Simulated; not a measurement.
System: WO$_{3}$ (slab).

```cif
data_structure
_symmetry_space_group_name_H-M 'P 1'
_symmetry_Int_Tables_number 1
_cell_length_a 5.3430
_cell_length_b 5.3430
_cell_length_c 25.3320
_cell_angle_alpha 90.000
_cell_angle_beta 90.000
_cell_angle_gamma 90.000
_cell_volume 723.16
loop_
_atom_site_label
_atom_site_type_symbol
_atom_site_fract_x
_atom_site_fract_y
_atom_site_fract_z
_atom_site_occupancy
O1 O 0.50000 0.00000 0.28394 1
O2 O 0.00000 0.50000 0.28394 1
W1 W 0.50000 0.00000 0.35070 1
O3 O 0.75000 0.25000 0.36597 1
O4 O 0.25000 0.25000 0.36597 1
O5 O 0.25000 0.75000 0.36597 1
O6 O 0.75000 0.75000 0.36597 1
W2 W 0.00000 0.50000 0.35070 1
O7 O 0.50000 0.00000 0.45719 1
O8 O 0.00000 0.50000 0.45719 1
W3 W 0.50000 0.00000 0.52453 1
O9 O 0.75000 0.25000 0.53897 1
O10 O 0.25000 0.25000 0.53897 1
O11 O 0.25000 0.75000 0.53897 1
O12 O 0.75000 0.75000 0.53897 1
W4 W 0.00000 0.50000 0.52453 1
O13 O 0.50000 0.00000 0.62891 1
O14 O 0.00000 0.50000 0.62891 1
W5 W 0.50000 0.00000 0.69619 1
O15 O 0.75000 0.25000 0.71292 1
O16 O 0.25000 0.25000 0.71292 1
O17 O 0.25000 0.75000 0.71292 1
O18 O 0.75000 0.75000 0.71292 1
W6 W 0.00000 0.50000 0.69619 1
```

The calculation used DFT PBE, scalar-relativistic, plane waves, PAW.

**What can the converged valence pseudo-density and electron localisation function tell about the bonding?**

W–O (1.69 Å): ρ is about 2 e/Å³ halfway; the ELF peaks at about 0.75 in the valence shell of O, 0.5 Å from its nucleus, and is about 0.40 at the midpoint.
W–O (1.92 Å): the density is about 1.1 e/Å³ at the midpoint; the ELF peaks at about 0.80 in the valence shell of O, 0.6 Å from its nucleus, and drops to about 0.25 between the two atoms.

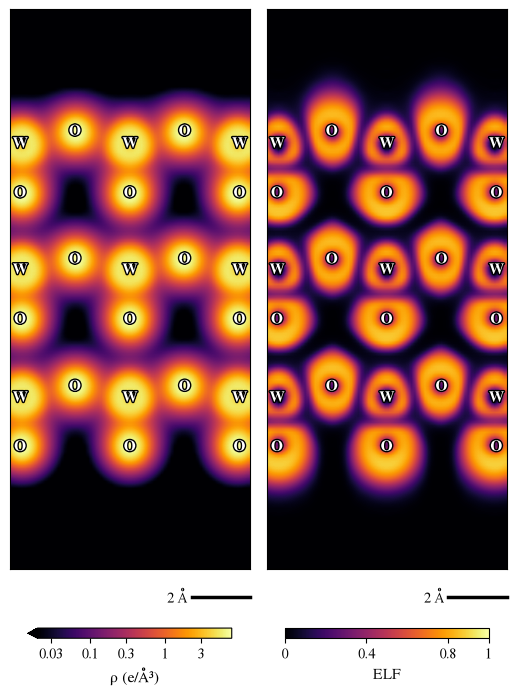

Computed valence pseudo-density and electron localisation function on the (110) plane of the calculation cell, a cut from vacuum to vacuum, in this order. 

Core electrons are frozen (PAW), and the valence fields are smoothed inside the atomic spheres.

The PBE relaxation behind this (24 atoms in its input) took 14 min (wall time) on 2 threads of Arm Neoverse V1, with a peak memory of 1.4 GiB. The command was `dft run input.yaml --threads 2 --pin off --max-ram 5120MiB --backend cpu --events-out ev --progress --plain --runs-dir out`. The host was shared with other jobs. The program was a development build.
